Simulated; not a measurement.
## Two runs on Ta$_{2}$N

System: Ta$_{2}$N (C2/m, 3 atoms in the cell).
Method of run 1: DFT PBEsol, scalar-relativistic, plane waves, PAW, no spin polarisation.

The structure derives from a Materials Project entry. Text and figures count atoms from 1; the logs count them from 0 in places.

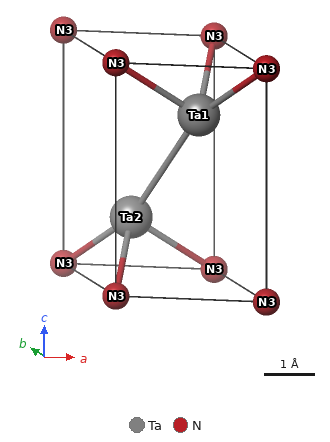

The structure (ball-and-stick view of the cell of the calculation, seen slightly off an axis; atoms are numbered from 1 in the order of the input). An atom can appear more than once, as a periodic image. Near neighbours in the periodic cell (some may lie outside the picture): Ta has 3 N at 2.16 to 2.17 Å and 12 Ta at 2.97 to 3.09 Å; N has 6 Ta at 2.16 to 2.17 Å.

### Input, run 1
```yaml
crystal:
  lattice:
    - [3.078615386, 0.0, 0.0]
    - [-1.539307693, 2.6794899284, 0.0]
    - [0.0, 0.0, 4.8232571822]
  atoms:
    - { symbol: Ta, position: [0.6666666667, 0.3333333333, 0.7462554482] }
    - { symbol: Ta, position: [0.3333333333, 0.6666666667, 0.2537445518] }
    - { symbol: "N", position: [0.0, 0.0, 0.0] }
basis:
  ecutwfc: 420
kpoints:
  mp_grid: { grid: [18, 18, 10] }
hamiltonian:
  xc: pbesol
scf:
  occupations: { method: gaussian, width: 0.15 }
output:
  forces: true
  stress: true
  eigenvalues: true
```

Launched with:
```bash
dft run input.yaml --threads 1 --pin off --max-ram 2560MiB --backend cpu --events-out ev --progress --plain --runs-dir out
```

Hardware: 1 thread of Intel Xeon @ 2.50GHz (Skylake/Cascade Lake), 192 GiB of memory available, shared host.

### Output, shortened to warnings, some set-up lines, iterations and results (run 1)
```
Basis set: ecut = 420 eV, 761 PW (Γ), exchange–correlation on 48×48×72 points (8 copies of the dense FFT grid, shifted against one another)
Symmetry: 4 space group operations
k-points: 866 of 3240
Initial density: superposition of atomic densities (neutral atoms: chi_scale 0, normalization atom), corrected by the library's trained network
[...]
SCF iter   1: F=—  HF=-19994.303376 eV  |F-HF|=—  |Δ(HF+E_count)|=         —  Δρ=1.02e-2  dr2=3.45e-2  ethr=1.77e-3  ⟨swp⟩=5.0  Hψ=75987  notcnv=0
SCF iter   2: F=—  HF=-19994.295857 eV  |F-HF|=—  |Δ(HF+E_count)|=   7.52e-3  Δρ=3.64e-3  dr2=6.39e-3  ethr=1.11e-4  ⟨swp⟩=1.6  Hψ=25011  notcnv=0
SCF iter   3: F=—  HF=-19994.294989 eV  |F-HF|=—  |Δ(HF+E_count)|=   8.68e-4  Δρ=2.12e-3  dr2=2.56e-3  ethr=2.06e-5  ⟨swp⟩=1.0  Hψ=17115  notcnv=0
SCF iter   4: F=—  HF=-19994.294358 eV  |F-HF|=—  |Δ(HF+E_count)|=   6.32e-4  Δρ=2.44e-4  dr2=2.82e-5  ethr=8.27e-6  ⟨swp⟩=2.0  Hψ=20693  notcnv=0
SCF iter   5: F=—  HF=-19994.294355 eV  |F-HF|=—  |Δ(HF+E_count)|=   2.86e-6  Δρ=6.51e-5  dr2=1.57e-6  ethr=9.09e-8  ⟨swp⟩=2.0  Hψ=23681  notcnv=0
SCF iter   6: F=-19994.294355 eV  HF=-19994.294355 eV  |F-HF|=1.81e-8  |Δ(HF+E_count)|=   3.75e-7  Δρ=9.75e-6  dr2=4.12e-8  ethr=3.23e-10  ⟨swp⟩=4.7  Hψ=85262  notcnv=0
SCF 1 converged in 6 iterations: F = -19994.294355 eV  dr2 = 4.12e-8
SCF converged after 6 iterations
Free energy (F): -19994.294355 eV
Harris-Foulkes:  -19994.294355 eV  (|F-HF|=1.81e-8)
Internal energy: -19994.280816 eV  (E = F + TS)
E sigma→0 (E₀):  -19994.287585 eV
Entropy (-TS):   -0.013538 eV (-4.513 meV/atom)
Fermi energy:    19.978721 eV
--- Per-component energies (eV) ---
  E_band       = -167.587497
  E_kinetic    = 866.071594
  E_local      = -1225.113594  (includes V_loc(G=0)·N_el)
  E_nonlocal   = 79.487424
  E_hartree    = 424.011318
  E_xc         = -495.174883
  E_vxc        = -485.831518  (∫ρ·V_xc dr)
  E_paw        = -16667.944385  (= ΣΔE_a)
  E_vpaw       = -250.224552  (= ΣTr[D̂ρ^β])
  E_aug_tail   = 0.000415  (compensation charges beyond the density's cutoff)
  E_ewald      = -2976.074097
  E_core_change = 0.455392  (= ΣΔE_core)
  E_smearing   = -0.013538  (= −TS)
  E_closure    = -0.000000  (closes the sum)
  Σ components = -19994.294355   (vs F -19994.294355, Δ=0.00e0)
--- Forces (eV/Å), atoms counted from 1 ---
  atom   1  Ta    -0.00000000     0.00613919     0.04838533
  atom   2  Ta     0.00000000    -0.00613919    -0.04838533
  atom   3  N     -0.00000000     0.00000000     0.00000000
  max |Σ_I F_I| component: 3.94e-30 eV/Å
--- Stress (GPa, compression-positive) ---
       -0.890558       0.000000      -0.000000
        0.000000      -2.458983      -0.272714
       -0.000000      -0.272714      -1.067885
  P = ⅓ Tr σ = -1.4725 GPa (-14.725 kbar)
```

Run 2 used a changed input.

### The two runs side by side

| quantity | run 1 | run 2 |
| --- | --- | --- |
| outcome | converged | converged |
| free energy per atom (eV) | −6664.7648 | −6664.7568 |
| energy per atom, smearing taken to zero (eV) | −6664.7625 | −6664.7546 |
| gap on the mesh (eV) | 0.00 | 0.00 |
| pressure (GPa) | −1.47 | 6.46 |
| volume per atom (Å³) | 13.26 | 12.93 |
| largest force (eV/Å) | 0.049 | 0.235 |
| SCF iterations | 6 | 6 |
| irreducible k-points | 866 | 866 |
| plane waves at Γ | 761 | 745 |
| wall time (shared host) | 37 s | 41 s |

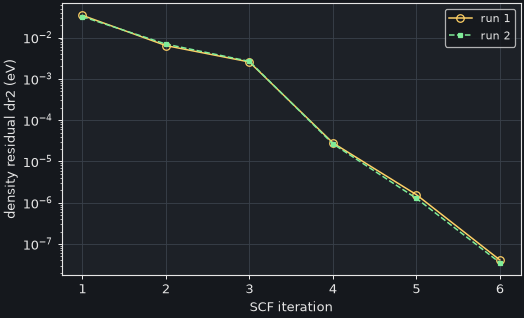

Convergence of the two runs: density residual dr2 against the SCF iteration. Run 1 takes 6 iterations in all, and run 2 takes 6.

What was changed in the input?

The change (lines with − go, lines with + come):
```diff
-    - [-1.539307693, 2.6794899284, 0.0]
+    - [-1.539307693, 2.6128359501, 0.0]
```

With the same functional and potentials, run 2 lies 8.0 meV per atom higher. The pressure goes from −1.47 to 6.46 GPa. The largest force goes from 0.049 to 0.235 eV/Å. The volume per atom goes from 13.26 to 12.93 Å³. The number of SCF iterations is the same. The plane waves at Γ go from 761 to 745.

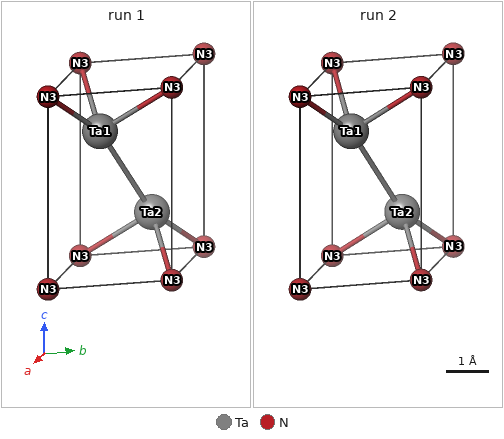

The two input geometries at one scale (ball-and-stick view of the cell of the calculation, seen slightly off an axis). No atom moves by more than 0.005 Å relative to the cell. The volume changes by −2.5 %, with a stays at 3.079 Å, b 3.090 → 3.033 Å (−1.9 %), c stays at 4.823 Å, γ 119.9° → 120.5°. Among the contacts that change: Ta1–Ta1 3.090 → 3.033 Å, Ta1–N3 2.165 → 2.129 Å, Ta1–Ta2 2.972 → 2.946 Å.

### Output, shortened to warnings, some set-up lines, iterations and results (run 2)
```
Basis set: ecut = 420 eV, 745 PW (Γ), exchange–correlation on 48×48×72 points (8 copies of the dense FFT grid, shifted against one another)
Symmetry: 4 space group operations
k-points: 866 of 3240
Initial density: superposition of atomic densities (neutral atoms: chi_scale 0, normalization atom), corrected by the library's trained network
[...]
SCF iter   1: F=—  HF=-19994.279095 eV  |F-HF|=—  |Δ(HF+E_count)|=         —  Δρ=1.01e-2  dr2=3.21e-2  ethr=1.77e-3  ⟨swp⟩=5.0  Hψ=75480  notcnv=0
SCF iter   2: F=—  HF=-19994.272004 eV  |F-HF|=—  |Δ(HF+E_count)|=   7.09e-3  Δρ=3.76e-3  dr2=6.94e-3  ethr=1.04e-4  ⟨swp⟩=1.4  Hψ=24707  notcnv=0
SCF iter   3: F=—  HF=-19994.270982 eV  |F-HF|=—  |Δ(HF+E_count)|=   1.02e-3  Δρ=2.12e-3  dr2=2.65e-3  ethr=2.24e-5  ⟨swp⟩=1.0  Hψ=17107  notcnv=0
SCF iter   4: F=—  HF=-19994.270302 eV  |F-HF|=—  |Δ(HF+E_count)|=   6.80e-4  Δρ=2.45e-4  dr2=2.67e-5  ethr=8.56e-6  ⟨swp⟩=2.0  Hψ=20761  notcnv=0
SCF iter   5: F=—  HF=-19994.270299 eV  |F-HF|=—  |Δ(HF+E_count)|=   2.86e-6  Δρ=5.85e-5  dr2=1.28e-6  ethr=8.62e-8  ⟨swp⟩=2.0  Hψ=23694  notcnv=0
SCF iter   6: F=-19994.270299 eV  HF=-19994.270299 eV  |F-HF|=1.59e-8  |Δ(HF+E_count)|=   2.85e-7  Δρ=9.61e-6  dr2=3.55e-8  ethr=3.23e-10  ⟨swp⟩=4.8  Hψ=86234  notcnv=0
SCF 1 converged in 6 iterations: F = -19994.270299 eV  dr2 = 3.55e-8
SCF converged after 6 iterations
Free energy (F): -19994.270299 eV
Harris-Foulkes:  -19994.270299 eV  (|F-HF|=1.59e-8)
Internal energy: -19994.257096 eV  (E = F + TS)
E sigma→0 (E₀):  -19994.263697 eV
Entropy (-TS):   -0.013203 eV (-4.401 meV/atom)
Fermi energy:    20.528302 eV
--- Per-component energies (eV) ---
  E_band       = -150.987632
  E_kinetic    = 869.144480
  E_local      = -1195.362891  (includes V_loc(G=0)·N_el)
  E_nonlocal   = 80.122218
  E_hartree    = 416.523465
  E_xc         = -496.164892
  E_vxc        = -487.115223  (∫ρ·V_xc dr)
  E_paw        = -16668.437780  (= ΣΔE_a)
  E_vpaw       = -250.823996  (= ΣTr[D̂ρ^β])
  E_aug_tail   = 0.000433  (compensation charges beyond the density's cutoff)
  E_ewald      = -3000.537521
  E_core_change = 0.455392  (= ΣΔE_core)
  E_smearing   = -0.013203  (= −TS)
  E_closure    = 0.000000  (closes the sum)
  Σ components = -19994.270299   (vs F -19994.270299, Δ=0.00e0)
--- Forces (eV/Å), atoms counted from 1 ---
  atom   1  Ta     0.00000000    -0.03987407    -0.23110149
  atom   2  Ta     0.00000000     0.03987407     0.23110149
  atom   3  N      0.00000000     0.00000000     0.00000000
  max |Σ_I F_I| component: 0.00e0 eV/Å
--- Stress (GPa, compression-positive) ---
        3.718179       0.000000       0.000000
        0.000000      10.625849       1.398763
        0.000000       1.398763       5.029559
  P = ⅓ Tr σ = 6.4579 GPa (64.579 kbar)
```

For both runs: Spin–orbit coupling is left out, which matters for Ta. The cell holds an odd number of electrons but the run has no spin polarisation.
